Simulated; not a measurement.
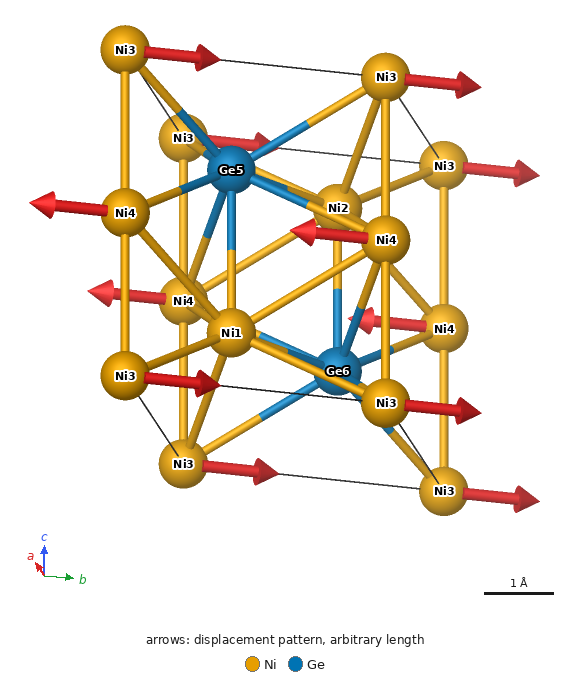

One vibrational mode of a crystal of Ni₂Ge at the zone centre. Displacements are drawn as red arrows; their common scale and sign are arbitrary. Style: ball-and-stick. Shown: the cell of the calculation, from a free direction.

Theory: DFT PBEsol, scalar-relativistic, plane waves, PAW.

Input file:
```yaml
crystal:
  lattice:
    - [3.9719628383, 0.0, 0.0]
    - [-1.9859814191, 3.4398207208, 0.0]
    - [0.0, 0.0, 5.014059427]
  atoms:
    - { symbol: Ni, position: [0.6666666667, 0.3333333333, 0.25] }
    - { symbol: Ni, position: [0.3333333333, 0.6666666667, 0.75] }
    - { symbol: Ni, position: [0.0, 0.0, 0.0] }
    - { symbol: Ni, position: [0.0, 0.0, 0.5] }
    - { symbol: Ge, position: [0.6666666667, 0.3333333333, 0.75] }
    - { symbol: Ge, position: [0.3333333333, 0.6666666667, 0.25] }
basis:
  ecutwfc: 420
kpoints:
  mp_grid: { grid: [12, 12, 10] }
hamiltonian:
  xc: pbesol
scf:
  occupations: { method: gaussian, width: 0.15 }
output:
  eigenvalues: true
phonons:
  method: fd
  supercell: [1, 1, 1]
  amplitude: 0.02
  eigenvectors: true
  dielectric: false
```

Command:
```bash
dft run input.yaml --threads 2 --pin off --max-ram 5120MiB --backend cpu --events-out ev --progress --plain --runs-dir out
```

Question: What mode is this, and where does it lie in the spectrum?

Answer: This is the E₂u mode (doubly degenerate; one member of the set is drawn) at 126 cm⁻¹, optical level 3 of 10, counted from below, silent by symmetry (neither infrared- nor Raman-active). The Ni (2d) and Ge atoms stay at rest; atoms of one kind move against one another, with no net shift of their sublattice.

Limits of the set-up: an element that often carries a moment was run without spin polarisation.

The PBEsol phonon run behind this took 7.4 min (wall time) on 2 threads of Arm Neoverse V1, with a peak memory of 1.5 GiB. The host was shared, and the program was a development build.
